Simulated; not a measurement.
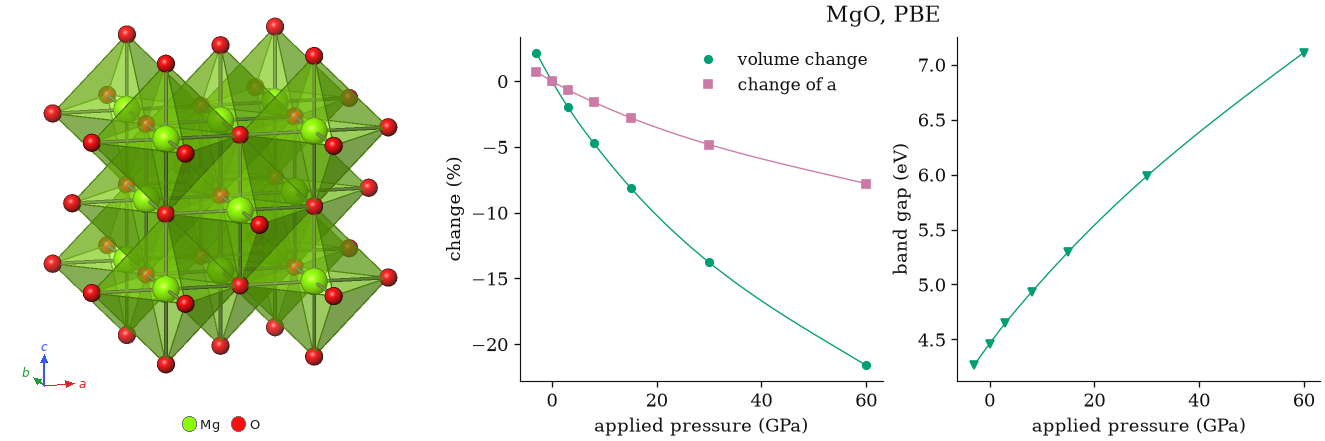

Caption: Volume change, band gap and change of a against applied pressure for MgO, space group Fm-3m (No. 225). The conventional cell is drawn beside the plot.

The change of b equals the change of a; the change of c equals the change of a.

The volume change falls from 2.17 % at applied pressure −3 GPa to −21.61 % at 60 GPa. The band gap stays open and runs from 4.265 eV at applied pressure −3 GPa to 7.109 eV at 60 GPa. The change of a falls from 0.72 % at applied pressure −3 GPa to −7.79 % at 60 GPa.

How it was computed, with an electronic-structure code: volume, enthalpy and cell of a crystal along a series of hydrostatic pressures at zero temperature, keeping its symmetry; changes are against the given cell; the k mesh follows the cell and the gap; plane waves with PAW datasets, Γ-centred k mesh. Level: PBE, no spin polarisation.

```json
{"setting": "wave cutoff", "value": "420 eV"}
{"setting": "occupations", "value": "Gaussian"}
{"setting": "k mesh at zero pressure", "value": "10×10×10"}
{"setting": "smearing width at zero pressure", "value": "0.02 eV"}
```

Cell as given: a = 3.008 Å, b = 3.008 Å, c = 3.008 Å, α = 60.00°, β = 60.00°, γ = 60.00°; 2 atoms.

One of the inputs:
```
crystal:
  lattice:
    - [0.0, 2.0919487424, 2.0919487424]
    - [2.0919487424, 0.0, 2.0919487424]
    - [2.0919487424, 2.0919487424, 0.0]
  atoms:
    - { symbol: Mg, position: [0.0, 0.0, 0.0] }
    - { symbol: O, position: [0.5, 0.5, 0.5] }
basis:
  ecutwfc: 420
kpoints:
  mp_grid: { grid: [10, 10, 10] }
hamiltonian:
  xc: pbe
scf:
  occupations: { method: gaussian, width: 0.02 }
output:
  forces: true
  stress: true
  eigenvalues: true
relax:
  adjacent_minimum: "off"
  f_tol: 0.008
  max_steps: 50
  cell: { stress_tol: 0.08, p_target: 8.0 }
```

Command:
```bash
dft run input.yaml --threads 1 --pin off --max-ram 2560MiB --backend cpu --events-out ev --progress --plain --runs-dir out
```

Timing: 6 of the runs behind this (inputs of 2 atoms) needed 2.1 to 2.5 s of wall time each (median 2.3 s), on one thread of Intel Xeon Platinum 8488C (Sapphire Rapids). The hosts were shared with other jobs. The program was a development build.
